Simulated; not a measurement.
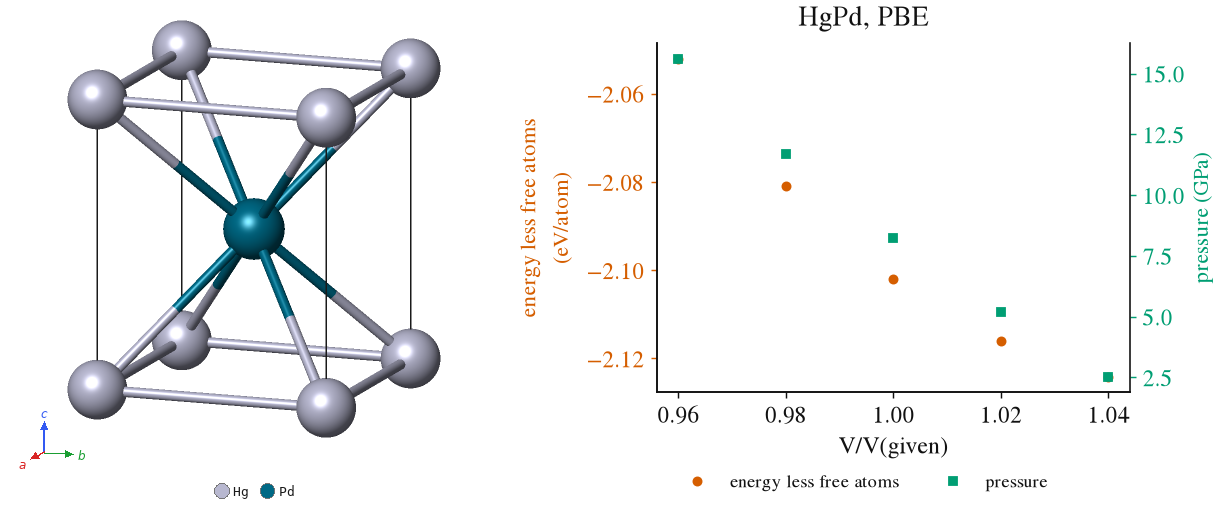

The plot gives the computed energy less free atoms and pressure against V/V(given) for HgPd, space group P4/mmm (No. 123). The conventional cell is drawn beside the plot.

Cell as given: a = 3.030 Å, b = 3.030 Å, c = 3.692 Å, α = 90.00°, β = 90.00°, γ = 90.00°; 2 atoms.

Computed with an electronic-structure code: periodic Kohn-Sham DFT of a crystal at fixed atoms, scaled to the stated factor times the given cell; pressure positive in compression, energy less spherical unpolarised free atoms. Level: PBE, no spin-orbit coupling.

| setting | value |
| --- | --- |
| method | all-electron LAPW |
| relativity | scalar |
| k mesh | 11×11×9 |
| occupations | Fermi–Dirac |
| smearing width | 0.05 eV |
| basis error target | 0.5 (meV/atom) |
| nucleus | Gaussian |

V(given) is 16.95 Å³/atom.

> What does the energy less free atoms do across the range?

It falls from −2.0522 eV/atom at V/V(given) 0.96 to −2.1241 eV/atom at 1.04.

> What does the pressure do across the range?

It falls from 15.6 GPa at V/V(given) 0.96 to 2.5 GPa at 1.04.

Keep in mind: no spin-orbit coupling on heavy atoms; the volumes run don't bracket the minimum of the energy, so any equilibrium value is extrapolated; the atomic fractions, and in a volume scan the shape, are frozen while scaling, which makes layered, chain and framework solids too stiff.

Timing: 5 timed runs behind this (inputs of 2 atoms) took 45 to 94 s of wall time each (median 54 s), on one thread (processor not recorded). Launch command: `dft run input.yaml --threads 1 --pin off --max-ram 2048MiB --backend cpu --events-out ev --progress --plain --runs-dir out`. The program was a development build.
